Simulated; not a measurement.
**CsSnBr3: one candidate structure**

Where does CsSnBr3 go from the start given, structure listed in a database for this formula (Pm-3m, No. 221)?

Method: DFT PBE, scalar-relativistic, plane waves, PAW.

## 1. Starting point

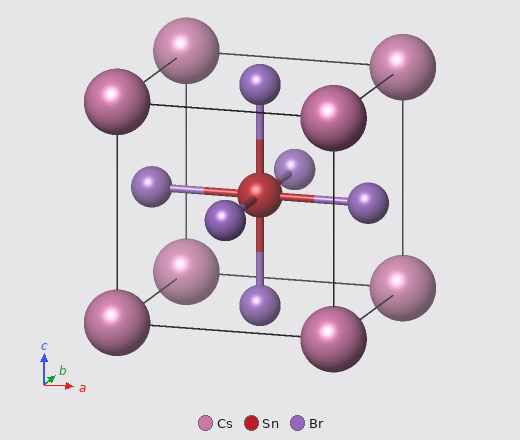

Start, viewed slightly off an axis; caesium pink, tin red, bromine purple. Atoms on the faces are drawn again on the opposite ones.

As a file:

```xyz
5
Lattice="5.8390 0.0000 0.0000 0.0000 5.8390 0.0000 0.0000 0.0000 5.8390" Properties=species:S:1:pos:R:3 pbc="T T T"
Cs    0.0000    0.0000    0.0000
Sn    2.9195    2.9195    2.9195
Br    2.9195    0.0000    2.9195
Br    2.9195    2.9195    0.0000
Br    0.0000    2.9195    2.9195
```

## 2. Quick check of gap, pressure and forces

Input file input.yaml:

```yaml
crystal:
  lattice:
    - [5.83900561, 0.0, 0.0]
    - [0.0, 5.83900561, 0.0]
    - [0.0, 0.0, 5.83900561]
  atoms:
    - { symbol: Cs, position: [0.0, 0.0, 0.0] }
    - { symbol: Sn, position: [0.5, 0.5, 0.5] }
    - { symbol: Br, position: [0.5, 0.0, 0.5] }
    - { symbol: Br, position: [0.5, 0.5, 0.0] }
    - { symbol: Br, position: [0.0, 0.5, 0.5] }
basis:
  ecutwfc: 420
kpoints:
  mp_grid: { grid: [4, 4, 4] }
hamiltonian:
  xc: pbe
scf:
  occupations: { method: gaussian, width: 0.1 }
  lower_state_search: "off"
output:
  forces: true
  stress: true
  eigenvalues: true
```

The run is started by

```console
$ dft run input.yaml --threads 1 --pin off --max-ram 2560MiB --backend cpu --events-out ev --progress --plain --runs-dir out
```

What it wrote (excerpt; [...] marks lines left out):

```text
Warning: RAYON_NUM_THREADS=1 ignored (pool sized by the plan → 1); use --threads N
[...]
Pseudopotentials: kind: paw
Pseudopotential: Cs, paw, valence charge 9, recommended cutoff 420 eV (normal), Cs.paw
Pseudopotential: Sn, paw, valence charge 14, recommended cutoff 420 eV (normal), Sn.paw
Pseudopotential: Br, paw, valence charge 7, recommended cutoff 420 eV (normal), Br.paw
Functional definition: PBE
[...]
Crystal: 5 atoms, lattice volume = 199.075 Å³
Basis set: ecut = 420 eV, 3887 PW (Γ), exchange–correlation on 80×80×80 points (8 copies of the dense FFT grid, shifted against one another)
Bands: 27, of which v1, the nominal top of the filled ones, is band 22 counted from 1 (21 counted from 0)
Symmetry: 48 space group operations
Space group: Pm-3m (ITA 221), of the structure as read, at distance tolerance 5.8e-5 Å
k-points: 10 of 64
[...]
SCF iter   1: F=—  HF=-20050.677344 eV  |F-HF|=—  |Δ(HF+E_count)|=         —  Δρ=1.30e-3  dr2=8.11e-3  ethr=1.77e-3  ⟨swp⟩=6.9  Hψ=1371  notcnv=0
[...]
SCF iter   6: F=-20050.675597 eV  HF=-20050.675597 eV  |F-HF|=8.47e-8  |Δ(HF+E_count)|=   5.16e-7  Δρ=5.16e-6  dr2=7.43e-8  ethr=2.27e-10  ⟨swp⟩=9.7  Hψ=1678  notcnv=0
[...]
SCF converged after 6 iterations
Free energy (F): -20050.675597 eV
[...]
E sigma→0 (E₀):  -20050.675594 eV
Entropy (-TS):   -0.000006 eV (-0.001 meV/atom)
Fermi energy:    4.780373 eV
[...]
--- Forces (eV/Å), atoms counted from 1 ---
  atom   1  Cs    -0.00000000     0.00000000    -0.00000000
  atom   2  Sn     0.00000000     0.00000000     0.00000000
  atom   3  Br    -0.00000000     0.00000000     0.00000000
  atom   4  Br    -0.00000000    -0.00000000     0.00000000
  atom   5  Br     0.00000000     0.00000000     0.00000000
[...]
--- Stress (GPa, compression-positive) ---
        0.767555       0.000000       0.000000
        0.000000       0.767555       0.000000
        0.000000       0.000000       0.767555
  P = ⅓ Tr σ = 0.7676 GPa (7.676 kbar)
--- Band table (eV; the first three rows and the last of 10) ---
  k-point 0: bands = ["-17.7166", "-17.6802", "-17.6802", "-17.6538", "-17.6538", "-17.6538", "-11.0767", "-10.5529", "-10.5529", "-4.5177", "-4.5177", "-4.5177", "-1.7295", "-0.6873", "-0.6873", "-0.6873", "1.5416", "1.5416", "1.5416", "1.6728", "1.6728", "1.6728", "6.7871", "7.8276", [...]
[...]
```

Run time: 3.8 s. Hardware: 1 thread of Arm Neoverse V1, shared host; peak memory 0.41 GiB.

From the probe: pressure 0.8 GPa, largest force 0.00 eV/Å, gap on this mesh 0.50 eV. The gap decides the next run's mesh: 6×6×6 points and a smearing of 0.02 eV.

## 3. The relaxation

input.yaml, as its differences from that of step 2:

```diff
@@ -14,3 +14,3 @@
 kpoints:
-  mp_grid: { grid: [4, 4, 4] }
+  mp_grid: { grid: [6, 6, 6] }
 hamiltonian:
@@ -18,4 +18,3 @@
 scf:
-  occupations: { method: gaussian, width: 0.1 }
-  lower_state_search: "off"
+  occupations: { method: gaussian, width: 0.02 }
 output:
@@ -24 +23,6 @@
   eigenvalues: true
+relax:
+  adjacent_minimum: "off"
+  f_tol: 0.01
+  max_steps: 80
+  cell: { stress_tol: 0.05 }
```

The run is started by

```console
$ dft run input.yaml --threads 1 --pin off --max-ram 2560MiB --backend cpu --events-out ev --progress --plain --runs-dir out
```

What it wrote:

```text
Warning: RAYON_NUM_THREADS=1 ignored (pool sized by the plan → 1); use --threads N
Engine: dft, aarch64-unknown-linux-gnu
[... 5 set-up lines as earlier in the session ...]
  parameter kappa = 0.804
  parameter beta = 0.06672455060314922
  exchange = pbe_x(kappa = kappa, mu = beta*pi^2/3)
  correlation = pbe_c(beta = beta)
Crystal: 5 atoms, lattice volume = 199.075 Å³
Basis set: ecut = 420 eV, 3887 PW (Γ), exchange–correlation on 80×80×80 points (8 copies of the dense FFT grid, shifted against one another)
Bands: 27, of which v1, the nominal top of the filled ones, is band 22 counted from 1 (21 counted from 0)
[... 2 set-up lines as earlier in the session ...]
k-points: 20 of 216
Non-local potential: Cs, projectors of the file, l = 0: 3, l = 1: 2, l = 2: 2, l = 3: 2
Non-local potential: Sn, projectors of the file, l = 0: 2, l = 1: 2, l = 2: 2, l = 3: 2
Non-local potential: Br, projectors of the file, l = 0: 2, l = 1: 2, l = 2: 2
PAW form: soft (Blöchl's): semilocal exchange-correlation on the pseudo side does not see the compensation charge
PAW one-centre angular grid: Cs, 194 points (default); XC on 64 Gauss nodes
PAW one-centre angular grid: Sn, 590 points (default); XC on 64 Gauss nodes
PAW one-centre angular grid: Br, 110 points (default); XC on 64 Gauss nodes
Initial density: superposition of atomic densities (neutral atoms: chi_scale 0, normalization atom), corrected by the library's trained network
Initial wavefunctions: pseudopotential atomic-orbital guess
Functional: x = pbe(κ = 0.804, μ = 0.2195149727645171), c = pbe(β = 0.06672455060314922)
SCF iter   1: F=—  HF=-20050.724905 eV  |F-HF|=—  |Δ(HF+E_count)|=         —  Δρ=8.57e-4  dr2=4.76e-3  ethr=1.77e-3  ⟨swp⟩=8.0  Hψ=2867  notcnv=0
preconditioner: auto → Resta (q_TF=auto, 2.121 Å⁻¹)  ε∞=3.7  [insulator: Δε(μ)=0.518 eV  Ē_g=8.243 eV  σ=0.020 eV  W_gap=1.00  n_scr=26 (ndim 8)  ℏωp=13.4 eV  f_vac=0.047  D(μ)=0.00/eV (n_scr^D=0)  ε∞_Penn≈3.7]
SCF iter   2: F=—  HF=-20050.724618 eV  |F-HF|=—  |Δ(HF+E_count)|=   2.87e-4  Δρ=4.99e-4  dr2=1.64e-3  ethr=1.08e-5  ⟨swp⟩=2.8  Hψ=1226  notcnv=0  defer=20
SCF iter   3: F=—  HF=-20050.724247 eV  |F-HF|=—  |Δ(HF+E_count)|=   3.71e-4  Δρ=2.44e-4  dr2=1.47e-4  ethr=3.73e-6  ⟨swp⟩=2.2  Hψ=1024  notcnv=0  defer=20
SCF iter   4: F=—  HF=-20050.724179 eV  |F-HF|=—  |Δ(HF+E_count)|=   6.80e-5  Δρ=7.92e-5  dr2=3.29e-5  ethr=3.33e-7  ⟨swp⟩=2.0  Hψ=778  notcnv=0  defer=20
SCF iter   5: F=—  HF=-20050.724153 eV  |F-HF|=—  |Δ(HF+E_count)|=   2.62e-5  Δρ=2.11e-5  dr2=1.96e-6  ethr=7.48e-8  ⟨swp⟩=2.1  Hψ=781  notcnv=0  defer=20
SCF iter   6: F=-20050.724153 eV  HF=-20050.724153 eV  |F-HF|=6.83e-8  |Δ(HF+E_count)|=   4.83e-7  Δρ=4.32e-6  dr2=6.22e-8  ethr=2.27e-10  ⟨swp⟩=9.8  Hψ=3184  notcnv=0
SCF 1 converged in 6 iterations: F = -20050.724153 eV  dr2 = 6.22e-8
relax step   1: F+E_penalty+E_count = -20050.72415334 eV  Δ(F+E_penalty+E_count) = +0.000e0 eV  max|allowed force component| = 6.734e-29 eV/Å  Δτ_max = 0.0000 Å  P = +0.608 GPa  Ω = 199.075 Å³  (6 SCF iters, dr2 threshold 1.00e-7 eV, accepted)
Crystal: 5 atoms, lattice volume = 202.306 Å³
Basis set: ecut = 420 eV, 3911 PW (Γ), exchange–correlation on 80×80×80 points (8 copies of the dense FFT grid, shifted against one another)
Initial density: handed on by an earlier stage of this run
Initial wavefunctions: those handed on with the density
iter 1 solved again at ethr=2.41e-6 eV; its pass at ethr=3.10e-3 eV (dr2=1.06e-3 eV) is discarded
SCF iter   1: F=—  HF=-20050.733033 eV  |F-HF|=—  |Δ(HF+E_count)|=         —  Δρ=3.80e-4  dr2=8.60e-4  ethr=2.41e-6  ⟨swp⟩=3.1  Hψ=3456  notcnv=0
preconditioner: auto → Resta (q_TF=auto, 2.116 Å⁻¹)  ε∞=3.7  [insulator: Δε(μ)=0.594 eV  Ē_g=8.165 eV  σ=0.020 eV  W_gap=1.00  n_scr=26 (ndim 8)  ℏωp=13.3 eV  f_vac=0.052  D(μ)=0.00/eV (n_scr^D=0)  ε∞_Penn≈3.7]
SCF iter   2: F=—  HF=-20050.732776 eV  |F-HF|=—  |Δ(HF+E_count)|=   2.56e-4  Δρ=1.87e-4  dr2=2.02e-4  ethr=1.96e-6  ⟨swp⟩=2.6  Hψ=762  notcnv=0
SCF iter   3: F=—  HF=-20050.732701 eV  |F-HF|=—  |Δ(HF+E_count)|=   7.53e-5  Δρ=6.31e-5  dr2=1.94e-5  ethr=4.59e-7  ⟨swp⟩=2.1  Hψ=791  notcnv=0
SCF iter   4: F=—  HF=-20050.732699 eV  |F-HF|=—  |Δ(HF+E_count)|=   1.70e-6  Δρ=1.37e-5  dr2=7.38e-7  ethr=4.40e-8  ⟨swp⟩=2.2  Hψ=819  notcnv=0
SCF iter   5: F=-20050.732700 eV  HF=-20050.732700 eV  |F-HF|=1.44e-8  |Δ(HF+E_count)|=   4.51e-7  Δρ=3.17e-6  dr2=2.16e-8  ethr=1.14e-9  ⟨swp⟩=7.4  Hψ=2585  notcnv=0
SCF 2 converged in 5 iterations: F = -20050.732700 eV  dr2 = 2.16e-8
relax step   2: F+E_penalty+E_count = -20050.73269990 eV  Δ(F+E_penalty+E_count) = -8.547e-3 eV  max|allowed force component| = 7.739e-29 eV/Å  Δτ_max = 0.0000 Å  P = +0.266 GPa  Ω = 202.306 Å³  energy of the carried Pulay correction = -2.141e-4 eV  (5 SCF iters, dr2 threshold 5.00e-7 eV, accepted)
Crystal: 5 atoms, lattice volume = 204.887 Å³
Basis set: ecut = 420 eV, 3959 PW (Γ), exchange–correlation on 80×80×80 points (8 copies of the dense FFT grid, shifted against one another)
iter 1 solved again at ethr=1.86e-6 eV; its pass at ethr=3.10e-3 eV (dr2=8.20e-4 eV) is discarded
SCF iter   1: F=—  HF=-20050.734956 eV  |F-HF|=—  |Δ(HF+E_count)|=         —  Δρ=2.99e-4  dr2=5.45e-4  ethr=1.86e-6  ⟨swp⟩=3.3  Hψ=3340  notcnv=0
preconditioner: auto → Resta (q_TF=auto, 2.111 Å⁻¹)  ε∞=3.7  [insulator: Δε(μ)=0.655 eV  Ē_g=8.116 eV  σ=0.020 eV  W_gap=1.00  n_scr=26 (ndim 8)  ℏωp=13.2 eV  f_vac=0.055  D(μ)=0.00/eV (n_scr^D=0)  ε∞_Penn≈3.7]
SCF iter   2: F=—  HF=-20050.734793 eV  |F-HF|=—  |Δ(HF+E_count)|=   1.63e-4  Δρ=1.47e-4  dr2=1.28e-4  ethr=1.24e-6  ⟨swp⟩=2.5  Hψ=742  notcnv=0
SCF iter   3: F=—  HF=-20050.734756 eV  |F-HF|=—  |Δ(HF+E_count)|=   3.73e-5  Δρ=5.07e-5  dr2=1.29e-5  ethr=2.90e-7  ⟨swp⟩=2.1  Hψ=790  notcnv=0
SCF iter   4: F=—  HF=-20050.734755 eV  |F-HF|=—  |Δ(HF+E_count)|=   1.07e-6  Δρ=1.11e-5  dr2=5.23e-7  ethr=2.92e-8  ⟨swp⟩=2.2  Hψ=815  notcnv=0
SCF iter   5: F=-20050.734755 eV  HF=-20050.734755 eV  |F-HF|=9.43e-9  |Δ(HF+E_count)|=   2.75e-7  Δρ=2.49e-6  dr2=1.40e-8  ethr=4.01e-10  ⟨swp⟩=7.2  Hψ=2693  notcnv=0
SCF 3 converged in 5 iterations: F = -20050.734755 eV  dr2 = 1.40e-8
relax step   3: F+E_penalty+E_count = -20050.73475509 eV  Δ(F+E_penalty+E_count) = -2.055e-3 eV  max|allowed force component| = 1.068e-29 eV/Å  Δτ_max = 0.0000 Å  P = +0.013 GPa  Ω = 204.887 Å³  energy of the carried Pulay correction = -3.827e-4 eV  (5 SCF iters, dr2 threshold 1.76e-7 eV, accepted)
Initial wavefunctions: pseudopotential atomic-orbital guess (no wavefunctions were taken with the density)
iter 1 solved again at ethr=2.16e-7 eV; its pass at ethr=3.10e-3 eV (dr2=9.50e-5 eV) is discarded
SCF iter   1: F=—  HF=-20050.735109 eV  |F-HF|=—  |Δ(HF+E_count)|=         —  Δρ=1.50e-5  dr2=9.66e-8  ethr=2.16e-7  ⟨swp⟩=3.6  Hψ=4547  notcnv=0
preconditioner: auto → Resta (q_TF=auto, 2.111 Å⁻¹)  ε∞=3.7  [insulator: Δε(μ)=0.649 eV  Ē_g=8.112 eV  σ=0.020 eV  W_gap=1.00  n_scr=26 (ndim 8)  ℏωp=13.2 eV  f_vac=0.055  D(μ)=0.00/eV (n_scr^D=0)  ε∞_Penn≈3.7]
SCF iter   2: F=—  HF=-20050.735116 eV  |F-HF|=—  |Δ(HF+E_count)|=   7.04e-6  Δρ=7.82e-6  dr2=2.37e-8  ethr=2.20e-10  ⟨swp⟩=3.1  Hψ=1218  notcnv=0
SCF iter   3: F=—  HF=-20050.735116 eV  |F-HF|=—  |Δ(HF+E_count)|=   1.10e-7  Δρ=1.58e-6  dr2=2.41e-9  ethr=5.39e-11  ⟨swp⟩=2.0  Hψ=960  notcnv=0
SCF iter   4: F=—  HF=-20050.735116 eV  |F-HF|=—  |Δ(HF+E_count)|=   5.10e-9  Δρ=2.41e-7  dr2=1.80e-10  ethr=5.48e-12  ⟨swp⟩=3.0  Hψ=967  notcnv=0
SCF iter   5: F=-20050.735116 eV  HF=-20050.735116 eV  |F-HF|=4.00e-11  |Δ(HF+E_count)|=  1.49e-10  Δρ=1.08e-7  dr2=3.58e-11  ethr=1.00e-12  ⟨swp⟩=5.3  Hψ=2149  notcnv=0
SCF 4 converged in 5 iterations: F = -20050.735116 eV  dr2 = 3.58e-11
relax step   4: F+E_penalty+E_count = -20050.73511599 eV  Δ(F+E_penalty+E_count) = -3.609e-4 eV  max|allowed force component| = 1.311e-29 eV/Å  Δτ_max = 0.0000 Å  P = +0.012 GPa  Ω = 204.887 Å³  stress off target by 1.23e-2 GPa  SCF on the basis re-selected at this cell (its energy is not comparable with the rows above)  (5 SCF iters)
basis re-selected at this cell: Δ(F+E_penalty+E_count) = -3.609e-4 eV, ΔP = -0.001 GPa vs the last step (what re-selecting the basis moved, of the pressure what is left beyond the Pulay correction that the steps carried, after the strain that the cell walked since its last selection, with what the two solves' SCF thresholds leave and, on support functions, any second-order correction that the steps lacked; it is no measure of the basis error at this ecutwfc). This SCF's stress stands 1.23e-2 GPa from its target on what of the cell is left free (relax.cell.stress_tol is 5.00e-2 GPa) and its largest allowed force component is 1.31e-29 eV/Å (relax.f_tol is 1.00e-2 eV/Å): within both
SCF converged after 5 iterations
Free energy (F): -20050.735116 eV
Harris-Foulkes:  -20050.735116 eV  (|F-HF|=4.00e-11)
Internal energy: -20050.735116 eV  (E = F + TS)
E sigma→0 (E₀):  -20050.735116 eV
Fermi energy:    4.430984 eV
--- Per-component energies (eV) ---
  E_band       = -299.250767
  E_kinetic    = 725.286788
  E_local      = -2567.195235  (includes V_loc(G=0)·N_el)
  E_nonlocal   = 207.694607
  E_hartree    = 1135.537399
  E_xc         = -1350.770447
  E_vxc        = -532.999530  (∫ρ·V_xc dr)
  E_paw        = -15938.290632  (= ΣΔE_a)
  E_vpaw       = -403.112195  (= ΣTr[D̂ρ^β])
  E_aug_tail   = -0.000002  (compensation charges beyond the density's cutoff)
  E_ewald      = -2262.997595
  E_smearing   = -0.000000  (= −TS)
  E_closure    = 0.000000  (closes the sum)
  Σ components = -20050.735116   (vs F -20050.735116, Δ=0.00e0)
--- Forces (eV/Å), atoms counted from 1 ---
  atom   1  Cs     0.00000000     0.00000000    -0.00000000
  atom   2  Sn     0.00000000     0.00000000    -0.00000000
  atom   3  Br    -0.00000000     0.00000000     0.00000000
  atom   4  Br     0.00000000     0.00000000     0.00000000
  atom   5  Br    -0.00000000     0.00000000    -0.00000000
  max |Σ_I F_I| component: 1.86e-29 eV/Å
--- Stress (GPa, compression-positive) ---
        0.012297       0.000000      -0.000000
        0.000000       0.012297       0.000000
       -0.000000       0.000000       0.012297
  P = ⅓ Tr σ = 0.0123 GPa (0.123 kbar)
--- Band table (eV; the first three rows and the last of 20) ---
  k-point 0: bands = ["-17.9924", "-17.9782", "-17.9782", "-17.9567", "-17.9567", "-17.9567", "-11.2421", "-10.7646", "-10.7646", "-4.7864", "-4.7864", "-4.7864", "-2.0430", "-0.8275", "-0.8275", "-0.8275", "1.3343", "1.3343", "1.3343", "1.4503", "1.4503", "1.4503", "6.5186", "7.6117", "7.6117", "8.2579", "8.2579"]
  k-point 1: bands = ["-17.9922", "-17.9783", "-17.9770", "-17.9568", "-17.9568", "-17.9567", "-11.2176", "-10.7955", "-10.7642", "-4.7838", "-4.7836", "-4.7836", "-2.4475", "-0.8057", "-0.8057", "-0.2188", "1.2989", "1.2989", "1.3023", "1.4177", "1.4177", "1.4581", "6.7841", "7.7667", "7.8176", "8.1459", "8.3547"]
  k-point 2: bands = ["-17.9917", "-17.9782", "-17.9746", "-17.9569", "-17.9569", "-17.9567", "-11.1529", "-10.8729", "-10.7633", "-4.7788", "-4.7778", "-4.7778", "-2.8939", "-0.7594", "-0.7594", "0.5266", "1.2135", "1.2135", "1.2405", "1.3668", "1.3668", "1.7572", "6.5455", "7.4761", "8.2108", "8.3023", "8.4813"]
  k-point 19: bands = ["-17.9899", "-17.9708", "-17.9708", "-17.9571", "-17.9571", "-17.9571", "-10.9285", "-10.9285", "-10.9285", "-4.8193", "-4.8193", "-4.8193", "-4.3846", "0.6014", "0.6014", "0.6014", "1.0249", "1.0249", "1.8044", "1.8044", "1.8044", "4.1069", "4.7558", "4.7558", "4.7558", "8.0074", "8.6234"]
--- Relaxed structure (3 steps of the walk, 3 accepted, 1 SCFs on fresh bases) ---
  F+E_penalty+E_count = -20050.73511599 eV   max|allowed force component| = 1.311e-29 eV/Å   (the final SCF, on the basis selected at the relaxed cell)
  cell:  # Å, volume = 204.8871 Å³
    - [5.895285582986859, 8.977642188680083e-34, 9.62964972193618e-34]
    - [8.977642188680083e-34, 5.895285582986859, 0.0]
    - [1.0913603018194335e-33, 0.0, 5.895285582986859]
  atoms:
    - { symbol: Cs, position: [-7.009072100586701e-36, 6.87163931508791e-38, -4.1229835885427666e-37] }
    - { symbol: Sn, position: [0.5, 0.5, 0.5] }
    - { symbol: Br, position: [0.5, 1.546118845138529e-37, 0.5] }
    - { symbol: Br, position: [0.5, 0.5, 1.0307458966355733e-37] }
    - { symbol: Br, position: [1.2368950769588167e-36, 0.5, 0.5] }
```

Run time: 28 s. Hardware: 1 thread of Arm Neoverse V1, shared host; peak memory 0.46 GiB.

Relaxation path:

| step | E - E(step 1) (eV/cell) | largest force component (eV/Å) | pressure (GPa) | volume (Å³) |
| --- | --- | --- | --- | --- |
| 1 | 0.0000 | 0.0000 | 0.61 | 199.08 |
| 2 | -0.0085 | 0.0000 | 0.27 | 202.31 |
| 3 | -0.0106 | 0.0000 | 0.01 | 204.89 |
| 4 | -0.0110 | 0.0000 | 0.01 | 204.89 |

Step 1 is the start. Step 4 repeats the geometry before it on a plane-wave basis chosen anew for that cell, so its energy need not be comparable with the rows above.

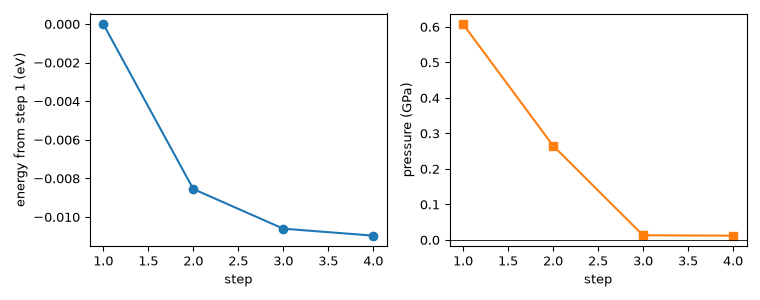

Energy and pressure along the relaxation.

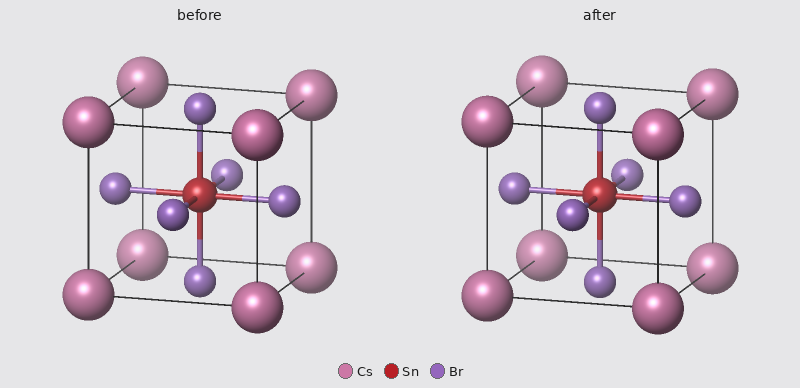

The structure before (left) and after (right) the relaxation, drawn at the same scale. The change is too small to see at this scale.

|  | before | after | change |
| --- | --- | --- | --- |
| a (Å) | 5.839 | 5.895 | +1.0 % |
| b (Å) | 5.839 | 5.895 | +1.0 % |
| c (Å) | 5.839 | 5.895 | +1.0 % |
| volume (Å³/atom) | 39.81 | 40.98 | +2.9 % |
| shortest distance (Å) | 2.920 | 2.948 | +1.0 % |
| space group (0.01 Å) | Pm-3m | Pm-3m | same |

The run keeps the 48 symmetry operations of the start, so it could not have lowered the symmetry.

## 4. Results

Formation energies count from the elements, computed with the same settings in runs not shown here.

| quantity | value |
| --- | --- |
| cell | a = 5.895 Å, b = 5.895 Å, c = 5.895 Å, α = 90.00°, β = 90.00°, γ = 90.00° |
| space group | Pm-3m (No. 221) |
| volume | 40.98 Å³/atom |
| gap on the mesh | 0.65 eV |
| formation energy from the elements | -1.243 eV/atom |

What this shows: The space group stayed Pm-3m, and from the first guess the volume went from 39.81 to 40.98 Å³/atom. With -1.24 eV/atom it lies under the elements, which doesn't yet make it stable against other compounds of them.

Spin-orbit coupling is left out, though the cell holds Sn; it can move the gap.
